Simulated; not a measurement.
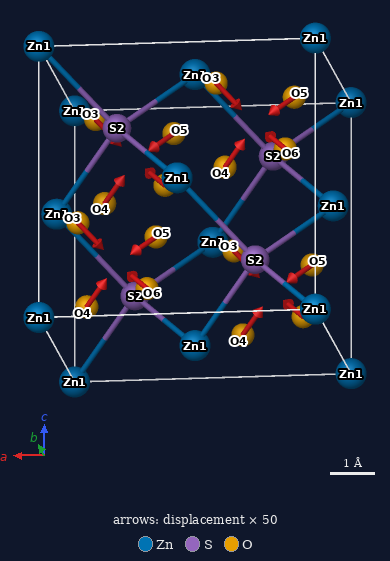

This is a relaxation of solid ZnSO4 (a generated structure, set up in F-43m) (coarse preliminary run). The starting structure is drawn; red arrows show the displacements (the part carried along by the change of the cell is left out), magnified 50 times.

A ball-and-stick model of the conventional cell (4 times the calculation's cell), seen from a free direction. Lengths and directions refer to the drawn axes.

Computed with DFT PBE, scalar-relativistic, plane waves, PAW.

The input:
```yaml
crystal:
  lattice:
    - [0.0, 3.1873508957, 3.1873508957]
    - [3.1873508957, 0.0, 3.1873508957]
    - [3.1873508957, 3.1873508957, 0.0]
  atoms:
    - { symbol: Zn, position: [0.0, 0.0, 0.0] }
    - { symbol: S, position: [0.25, 0.25, 0.25], spin: 0.2 }
    - { symbol: O, position: [0.6248278539, 0.6248278539, 0.1255164384], spin: 1.06 }
    - { symbol: O, position: [0.6248278539, 0.1255164384, 0.6248278539], spin: 1.06 }
    - { symbol: O, position: [0.1255164384, 0.6248278539, 0.6248278539], spin: 1.06 }
    - { symbol: O, position: [0.6248278539, 0.6248278539, 0.6248278539], spin: 1.06 }
basis:
  ecutwfc: 420
kpoints:
  mp_grid: { grid: [6, 6, 6] }
hamiltonian:
  xc: pbe
scf:
  occupations: { method: gaussian, width: 0.1 }
  lower_state_search: "off"
output:
  forces: true
  stress: true
  eigenvalues: true
  populations: true
magnetization:
  spin_polarized: true
relax:
  adjacent_minimum: "off"
  f_tol: 0.04
  max_steps: 70
  cell: { stress_tol: 0.4 }
```

Launched with:
```bash
dft run input.yaml --threads 1 --pin off --max-ram 2560MiB --backend cpu --events-out ev --progress --plain --runs-dir out
```

### Which element moves most?

Oxygen: up to 0.018 Å, against 0.000 Å for zinc.

### What happened in the run?

The largest moves relative to the cell, 0.018 Å, are those of O3, O4, O5 and O6. O6 goes along [1 −1 1]. Zn and S stay in place. Cell: a = b = c 6.375 → 6.295 Å (−1.2 %). Volume −3.7 %. Among the contacts that change: Zn1–S2 2.760 → 2.726 Å. The space group stays F-43m (No. 216). The energy falls by 6.9 meV per atom in 2 accepted moves (3 points after the start). The largest force component goes from 0.1 to 0.031 eV/Å. The pressure goes from −4.05 to −0.09 GPa. The SCF was repeated once at an unchanged geometry on a basis and grid sized afresh for the cell, which shifted the energy by 1.7 meV per atom at most. The run may lie on a higher electronic state than the lowest, so the end point isn't shown to be the ground-state structure. The run took 93 s on 1 thread of Arm Neoverse V2, with other jobs on the host, peak memory 0.46 GiB.
